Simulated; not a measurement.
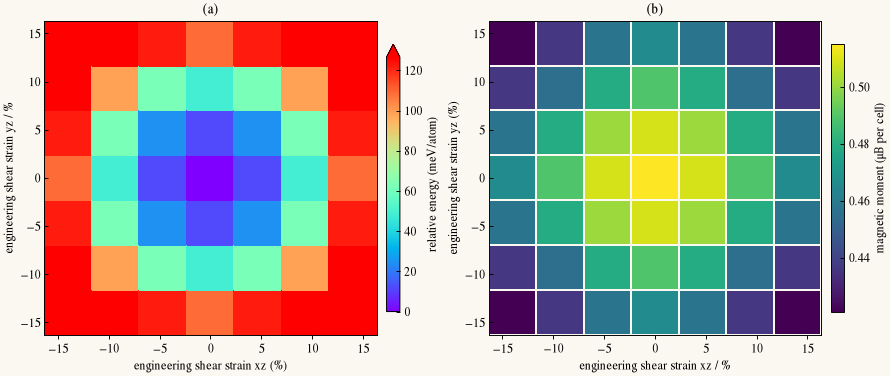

Ni (Im-3m, No. 229; 1 atom in the cell). The energy is mapped over two homogeneous strains (x, y and z along the cube axes). Coordinates scanned: (1) engineering shear strain xz; (2) engineering shear strain yz. Nothing is relaxed (symmetry fixes all fractional coordinates). The scan uses a 7 × 7 grid; 10 points were computed and 39 follow by symmetry. Points are written as (first, second). Energies are in meV/atom, from the lowest grid point. The electronic state followed may not be the lowest one. Level of theory: DFT PBEsol, scalar-relativistic, plane waves, PAW. Settings: cutoff 520 eV, k-mesh 22×22×22, gaussian smearing 0.15 eV, spin-polarised.

Panel (a) is the energy and panel (b) the computed magnetic moment on the same grid.

In the figure: one coloured cell a grid point, one colour for all values above the top of the scale.

**How does the magnetic moment vary over the map, and what is it at the lowest grid point?**

It runs from 0.42 μB per cell at (−14.0 %, −14.0 %) to 0.52 μB per cell at (0.0 %, 0.0 %). At the lowest grid point, (0.0 %, 0.0 %), it is 0.52 μB per cell.

PAW datasets: the set soft_1.

Time and hardware: the run behind this took 39 min of wall time on one thread of Arm Neoverse N1. Launch command: `dft run input.yaml --threads 1 --pin off --max-ram 2048MiB --backend cpu --events-out ev --progress --plain --runs-dir out`. The host was shared, so the time is rough. The program was a development build.
